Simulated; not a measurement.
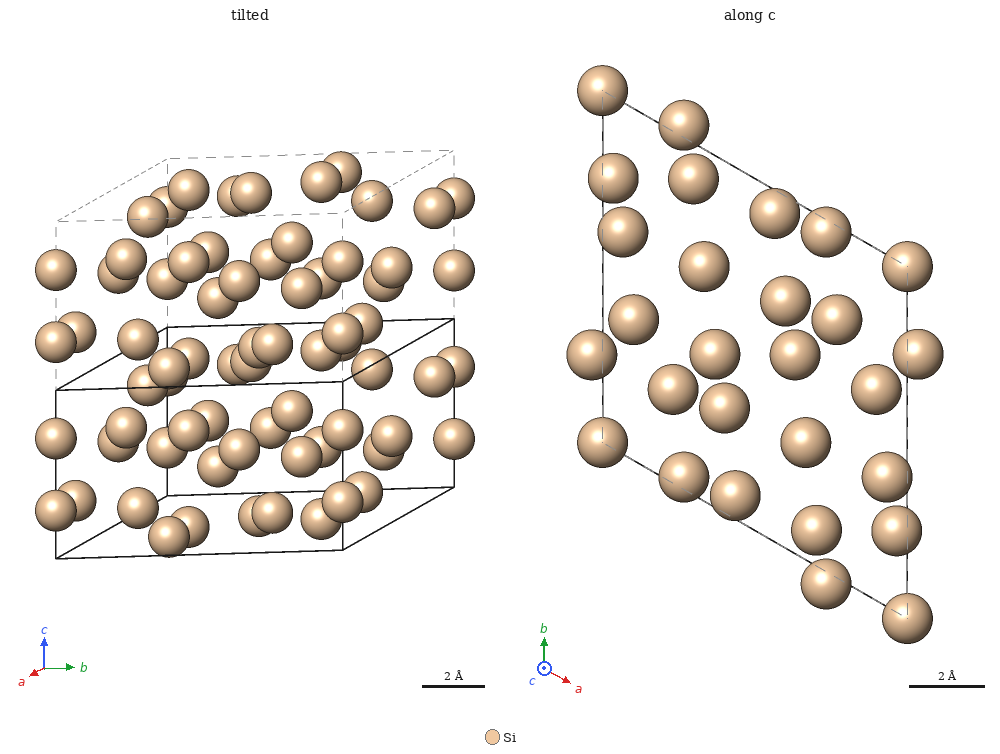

An orthographic spheres-only view of the structure, slightly off an axis and along the c axis. The solid frame is a single drawn cell (a repeat of the simulation cell) within a 1×1×2 block. Cell: a = 9.443 Å, b = 9.440 Å, c = 5.663 Å, α = 90.02°, β = 90.00°, γ = 120.00°.

Characterise what is shown.

The element is silicon. Within 0.01 Å the space group is R-3 (No. 148), rhombohedral (trigonal R). The cell holds 24 atoms. Every Si atom has four Si at about 2.4 Å as neighbours.

Its origin is a structure listed in the Materials Project. Relaxation method: unnamed code, DFT PBE, scalar-relativistic, plane waves, PAW.

Run time: the PBE cell relaxation behind this took 83 s of wall time on 2 threads of Intel Xeon Platinum 8559C (Emerald Rapids). Shared host; development build.
